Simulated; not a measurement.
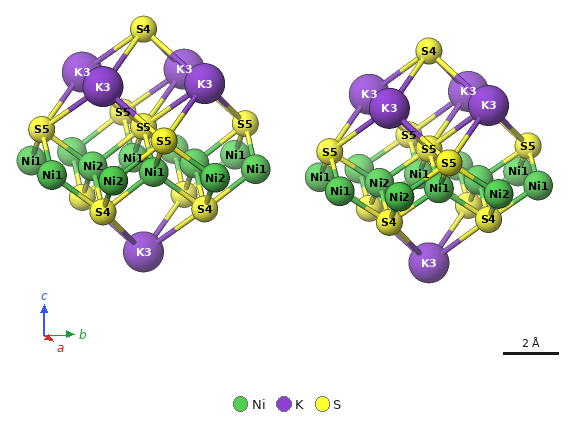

Two geometries of a crystal of KNi$_{2}$S$_{2}$ (set up in I4/mmm), drawn at one scale. One is the start of a relaxation, the other its converged end. Style: ball-and-stick. Shown: the atoms within 5.0 Å of the atom that moves most (axes of the conventional cell (2 times the calculation's cell)), slightly off an axis. Lengths and directions refer to the drawn axes.

Computed with an electronic-structure code, Kohn-Sham DFT of a periodic cell, LDA, built-in PAW. Settings: plane-wave cutoff 420 eV; k-point mesh 10 × 10 × 10; occupations fermi-dirac; smearing width 0.05 eV; collinear spin; cell and atoms relaxed; force threshold 0.01 eV/Å; at most 40 steps.

Q: Which geometry has the lower energy?

A: The right one is the relaxed one. The run lets cell and atoms move. After 6 accepted moves (7 points after the start) the energy has fallen by 139 meV per atom. The largest force component goes from 1.9 to 0.0023 eV/Å. The pressure goes from −10.61 to 0.00 GPa. At 1 point the geometry stayed and the basis and grid were re-selected for the new cell (energy shift of 0.4 meV per atom at most each time). The largest moves relative to the cell, 0.12 Å, are those of S4 and S5. S5 goes along −c. Ni and K stay in place. The volume changes by −11.2 %, with a = b 3.791 → 3.693 Å (−2.6 %), c 12.829 → 12.012 Å (−6.4 %). Near-neighbour distances that change, for instance: Ni1–S4 2.363 → 2.202 Å, K3–S4 3.227 → 3.173 Å. Bond angles that change, for instance: S4–Ni2–S4 106.7° → 114.0°, S4–Ni2–S5 110.9° → 107.3°. The space group stays I4/mmm (No. 139). The program noted that the starting moments weren't kept.

Limits of the set-up: only the magnetic order of this start and cell was tried (total moment 0.0 μB per cell).

Timing: the LDA cell relaxation behind this (5 atoms in its input) took 2.5 min of wall time on 2 threads of Intel Xeon Platinum 8375C (Ice Lake), with a peak memory of 0.81 GiB. Command: `dft run input.yaml --threads 2 --pin off --max-ram 5632MiB --backend cpu --events-out ev --progress --plain --runs-dir out`. The host was shared, and the program was a development build.
